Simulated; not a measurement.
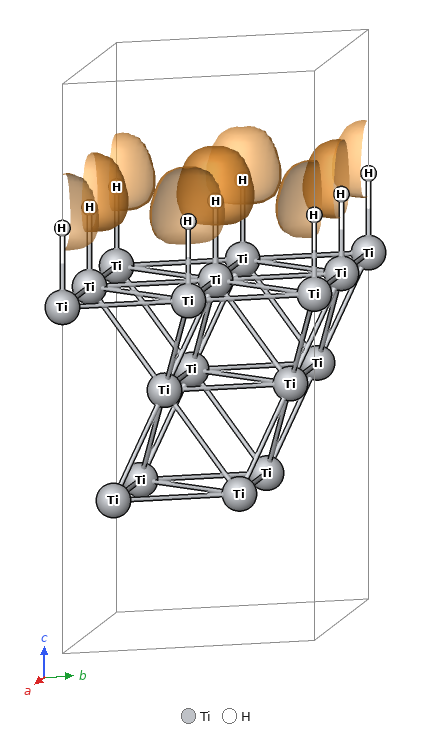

Figure 1: Ti3H (slab). Isosurface of the ELF at 0.9 (orange), seen slightly off an axis. Core shells and regions of very low density are left out. Sticks mark near contacts.

A point of a scan over the structure, not its minimum; not relaxed (largest force 0.9 eV/Å); computed without spin polarisation; PAW files of the earlier set (soft_1).

Level of theory: DFT PBE, scalar-relativistic, plane waves, PAW.

In a PAW calculation such maps are meaningful between the atoms, not at the nuclei.

### What do the ELF domains correspond to?

The surface consists of one region around a hydrogen nucleus, counted in one cell of 4 atoms. Counts are for one cell; the picture repeats the cell along the surface.

Values along some short contacts:
Ti–H (1.76 Å): the ELF climbs to about 1 towards the hydrogen. Ti–Ti (2.80 Å): the ELF is about 0.20 at the midpoint (no shared electron pair shows on this line).

A run of the PBE relaxation behind this (4 atoms in its input) needed 37 s on one thread of Arm Neoverse N1, with a peak memory of 0.34 GiB. The host was shared, so the time is rough. The program was a development build.
